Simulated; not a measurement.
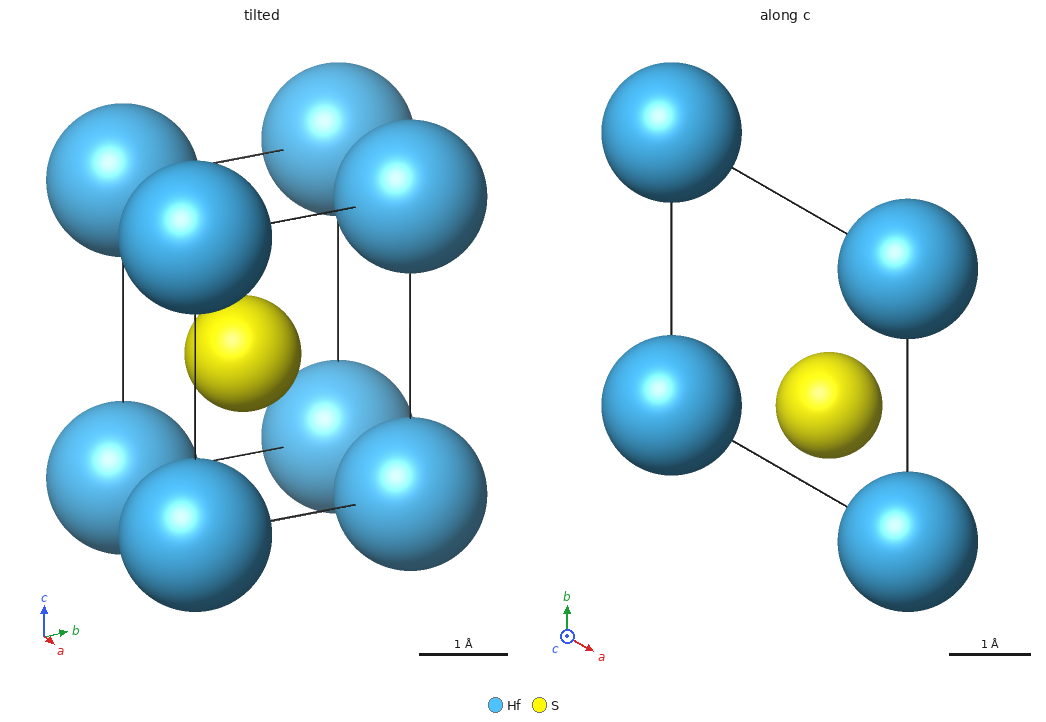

Spheres-only drawing of the structure, looking slightly off an axis and along the c axis. One conventional unit cell is framed, with atoms on its boundary repeated.

HfS, tungsten carbide (WC) type, space group P-6m2 (No. 187), a = 3.399 Å, b = 3.399 Å, c = 3.451 Å, α = 90.00°, β = 90.00°, γ = 120.00°. The initial geometry was a structure listed in the Materials Project. Earlier steps of the study may have refined or changed the cell and positions. An electronic-structure calculation with the program was run on it.

This one geometry was computed with an electronic-structure code (DFT, plane waves, PAW) at four levels of theory: PBE with spin-orbit coupling, r2SCAN, PBE and LDA.

**Which level gives the highest pressure at this volume, and what does that say about its equilibrium volume?**

Highest: PBE with spin-orbit coupling (-0.3 GPa) and PBE (0.0 GPa), which points to the largest equilibrium volume. Lowest, with the smallest volume: LDA (-9.1 GPa). Levels within 0.5 GPa of each other can't be told apart.

**How does the band gap change with the level of theory?**

All levels give a metal.

**Collect the results in a table.**

| level | cutoff (eV) | k-mesh of the run's cell | gap (eV) | pressure (GPa) |
| --- | --- | --- | --- | --- |
| PBE with spin-orbit coupling | 420 | 12×12×12 | metal | -0.3 |
| r2SCAN | 500 | 12×12×12 | metal | -1.3 |
| PBE | 420 | 12×12×12 | metal | 0.0 |
| LDA | 420 | 12×12×12 | metal | -9.1 |

Gaps are taken on the k-mesh, the band path or extra points of each run.

Wall-clock times with 2 atoms in the input: LDA single point, 21 s; PBE single point, 21 s; PBE single point with spin-orbit coupling, 23 s; r2SCAN single point, 33 s. They ran on one thread of Intel Xeon 6975P-C (Granite Rapids). Launch command: `dft run input.yaml --threads 1 --pin off --max-ram 2560MiB --backend cpu --events-out ev --progress --plain --runs-dir out`. The times give a sense of scale, and aren't a controlled comparison. The hosts were shared, so the times are rough. The program was a development build.
